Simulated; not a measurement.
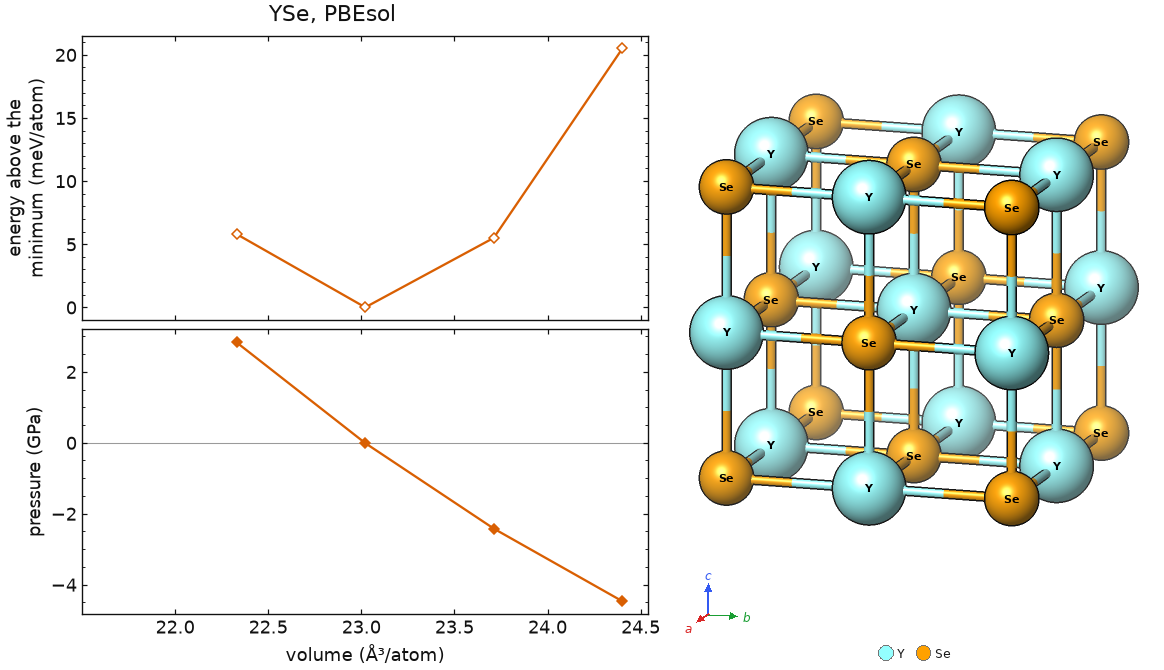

The plot gives the computed energy above the minimum and pressure against volume for YSe, space group Fm-3m (No. 225). The conventional cell is drawn beside the plot.

The given structure:
```yaml
crystal:
  lattice:
    - [0.00000, 2.84471, 2.84471]
    - [2.84471, 0.00000, 2.84471]
    - [2.84471, 2.84471, 0.00000]
  atoms:
    - { symbol: Y, position: [0.50000, 0.50000, 0.50000] }
    - { symbol: Se, position: [0.00000, 0.00000, 0.00000] }
```

How it was computed, with an electronic-structure code: third-order Birch-Murnaghan fit to density functional energies at scaled volumes of the given relaxed cell, shape and atoms relaxed at each volume (as far as symmetry leaves them free); energies count from the fitted minimum; plane waves with PAW datasets, Γ-centred k mesh. Level: PBEsol, no spin polarisation.

```
       setting     value
   wave cutoff    420 eV
        k mesh  12×12×12
   occupations  Gaussian
smearing width    0.1 eV
```

The point at volume 21.639 Å³/atom is left out of the plot. What does the calculation give there?

```json
{"volume (Å³/atom)": "21.639", "energy above the minimum (meV/atom)": "24.9", "pressure (GPa)": "6.16"}
```

Keep in mind: no spin polarisation, a magnetic state may lie lower.

Wall times with 2 atoms in the input, where recorded: PBEsol single point (4 runs), 2.8 to 4 s each on one thread of Arm Neoverse V1; PBEsol cell relaxation, 6.8 s on 2 threads of Arm Neoverse V2. The times give a sense of scale, and aren't a controlled comparison. The hosts were shared with other jobs. The program was a development build.
